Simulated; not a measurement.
```
Al O
1.0
     0.00000    5.25298    0.00000
    -3.00278    0.00000    0.00000
     0.00000   -1.75099    5.78003
Al O
4 6
Direct
  0.30695 0.50000 0.42085
  0.80695 0.00000 0.42085
  0.80668 0.50000 0.92004
  0.30668 0.00000 0.92004
  0.47195 0.50000 0.91585
  0.97195 0.00000 0.91585
  0.91787 0.50000 0.25360
  0.41787 0.00000 0.25360
  0.69355 0.50000 0.58065
  0.19355 0.00000 0.58065
```

Space group Cm; a structure from a database of computed crystals, not necessarily the ambient phase; changed on purpose from its base cell (strain +0.0100 x Voigt [0, 1, 0, 0, 0, 0], atoms carried along); computed pressure about −2 GPa in this cell.

These are results of an electronic-structure code, DFT r2SCAN, scalar-relativistic, plane waves, PAW, not measurements.

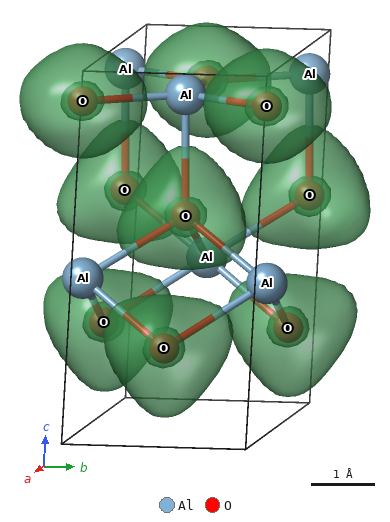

Al₂O₃. Isosurface of the ELF at 0.65 (green), seen slightly off an axis. Only the valence region is drawn (cores and ρ < 0.01 e/Å³ removed). Sticks mark near contacts.

> Where are the electrons localised?

The ELF exceeds this value in six regions on O in which the atom's valence shell and bonds are merged, counted in one cell of 10 atoms. Any copies at cell faces, edges or corners count once.

Values along some short contacts:
Al–O (1.74 Å): the ELF peaks at about 0.85 in the valence shell of O, 0.7 Å from its nucleus, and is about 0.80 at the midpoint. Al–O (1.93 Å): the ELF peaks at about 0.85 in the valence shell of O, 0.7 Å from its nucleus, and is about 0.80 at the midpoint.

The r2SCAN single point behind this (5 atoms in its input) took 84 s on one thread of Intel Xeon at 2.7 GHz, with a peak memory of 0.84 GiB. The command was `dft run input.yaml --threads 1 --pin off --max-ram 2560MiB --backend cpu --events-out ev --progress --plain --runs-dir out`. The host was shared, so the time is rough. The program was a development build.
